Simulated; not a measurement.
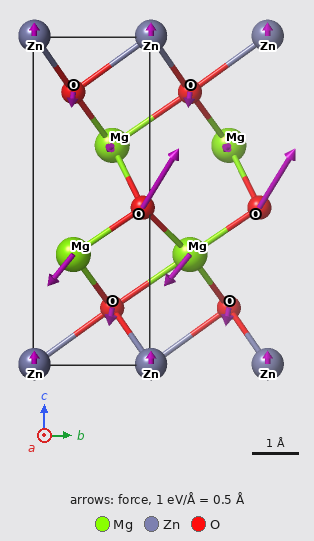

Starting geometry of crystalline Mg2ZnO3 (set up in P1) with the computed forces as purple arrows. The picture is a ball-and-stick view of the cell of the calculation, repeated 1 × 2 × 1 with one cell outlined, seen along the a axis.

All numbers below come from an electronic-structure code, DFT LDA, scalar-relativistic, plane waves, PAW.

Input
```yaml
crystal:
  lattice:
    - [2.9587961137, 0.0, 0.0]
    - [-1.4793980569, 2.5623925991, 0.0]
    - [0.0, 0.0, 7.2124455117]
  atoms:
    - { symbol: Mg, position: [0.3487637769, 0.6785942201, 0.6701423176] }
    - { symbol: Mg, position: [0.6820971102, 0.3452608868, 0.3376088656] }
    - { symbol: Zn, position: [0.0154304435, 0.0119275535, 0.0038755916] }
    - { symbol: O, position: [0.3487637769, 0.6785942201, 0.1750325322] }
    - { symbol: O, position: [0.6820971102, 0.3452608868, 0.832718651] }
    - { symbol: O, position: [-0.0771522176, -0.0596377674, 0.4806220418] }
basis:
  ecutwfc: 420
kpoints:
  mp_grid: { grid: [12, 12, 4] }
hamiltonian:
  xc: lda
scf:
  occupations: { method: gaussian, width: 0.05 }
output:
  forces: true
  stress: true
  eigenvalues: true
relax:
  adjacent_minimum: "off"
  f_tol: 0.01
  max_steps: 80
```

Run as
```bash
dft run input.yaml --threads 1 --pin off --max-ram 2560MiB --backend cpu --events-out ev --progress --plain --runs-dir out
```

Is this structure relaxed? If not, where do the atoms go?

Answer. It isn't relaxed: the largest force vector, on O6, is 3.21 eV/Å. The final displacements follow the starting forces only in part (cosine between the two patterns 0.83). After 4 accepted moves (7 points after the start) the energy has fallen by 70.8 meV per atom. Largest force component: 2.6 eV/Å at the start, 0.0027 eV/Å at the end. The line search rejected the trial steps at points 4, 6 of the run, counted from 0. 1 step only repeated the SCF at the same geometry. The atom that moves furthest is O6 (0.25 Å roughly along [3 2 1]). Largest moves by element: O 0.25 Å, Mg 0.05 Å, Zn 0.05 Å. The cell doesn't change. Among the contacts that change: Mg1–O6 2.340 → 2.087 Å, Mg2–O6 1.849 → 2.087 Å, Mg1–O6 (another image) 2.243 → 2.087 Å, Mg2–O6 (another image) 1.965 → 2.087 Å. Bond angles that change, for instance: Mg1–O6–Mg2 164.5° → 180.0°, Mg1–O6–Mg2 165.5° → 180.0°, O6–Mg2–O6 101.7° → 90.3°. The space group (tolerance 0.01 Å) goes from P1 (No. 1) to P-3m1 (No. 164).

Run time: the LDA relaxation behind this (6 atoms in its input) needed 5.9 min (wall time) on one thread of Arm Neoverse V1, with a peak memory of 0.62 GiB. The host was shared, and the program was a development build.
